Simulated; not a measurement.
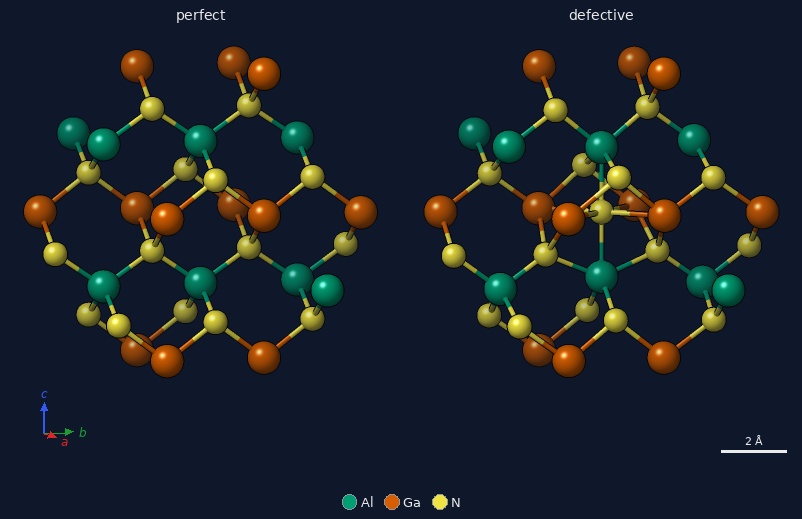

Left: perfect AlGaN2. Right: the same region with one point defect, after relaxing the atoms in a supercell of 32 sites. The picture is a ball-and-stick view of the atoms within 5.4 Å of one point, in a slice 4.2 Å thick across the line of sight, seen slightly off an axis.

These are results of an electronic-structure code, DFT PBE, scalar-relativistic, plane waves, PAW, not measurements. Set-up: plane-wave cutoff 420 eV; k-point mesh 2 × 2 × 2; occupations gaussian; smearing width 0.01 eV; mesh shifted by (0.5, 0.5, 0.5); no spin polarisation. The cell is small and the k-mesh coarse, so the numbers are rough. A uniform background neutralises the charged cell. The axes drawn are those of the host's conventional cell.

**What kind of defect was made?**

An extra nitrogen atom is put between the host's atoms (an interstitial).

The charge state of the cell is −1.

**How does the lattice respond?**

The N atom starts with 4 N at 1.97 Å, 2 Al at 2.23 Å, 4 Ga at 2.24 Å around its place and ends with 2 Al at 2.04 Å, 4 Ga at 2.22 Å, 4 N at 2.23 Å. Of the host's atoms, a nitrogen atom moves furthest from its site, by 0.27 Å.

Wall time of the runs, where recorded: PBE single point (32 atoms), 12 s on 4 threads of Arm Neoverse N1; PBE relaxation (33 atoms), 38 s on 4 threads of Arm Neoverse V1. Each time covers all that its run computed. The machines were shared, so the times are rough. The program was a development build.
